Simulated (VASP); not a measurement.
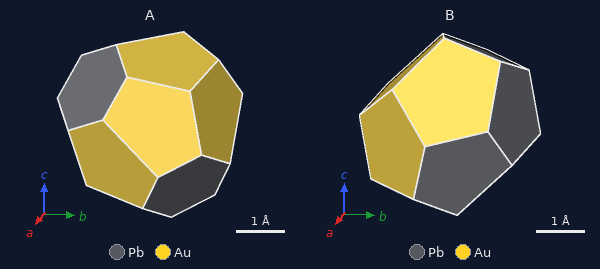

Computed Voronoi cells of the 2 sites of this structure, drawn to one scale and in one orientation; each face has the colour of the neighbour behind it.

PbAu2, space group Fd-3m:1 (No. 227), a = 8.175 Å, b = 8.175 Å, c = 8.175 Å, α = 90.00°, β = 90.00°, γ = 90.00°

| site | Wyckoff | x | y | z |
| --- | --- | --- | --- | --- |
| Pb | 8a | 0.2500 | 0.2500 | 0.2500 |
| Au | 16d | 0.3750 | 0.6250 | 0.3750 |

Origin: coordinates from a relaxation with VASP 6.6.1, VASP Kohn-Sham DFT of a periodic cell, revPBE, VASP PAW PBE potentials, recommended.

Q: Which cell belongs to which site?

A: A is Pb (16 faces above 1 % of the solid angle, 26.0 Å³, mostly facing Au); B is Au (12 faces above 1 % of the solid angle, 21.1 Å³, mostly facing Au).

Cost: the revPBE cell relaxation behind this (6 atoms in its input) took 14 min (wall time) on one MPI rank of Intel Xeon Platinum 8259CL (Skylake/Cascade Lake). Launch command: `mpirun -np 1 vasp_std > vasp.out`. The host was shared with other jobs.
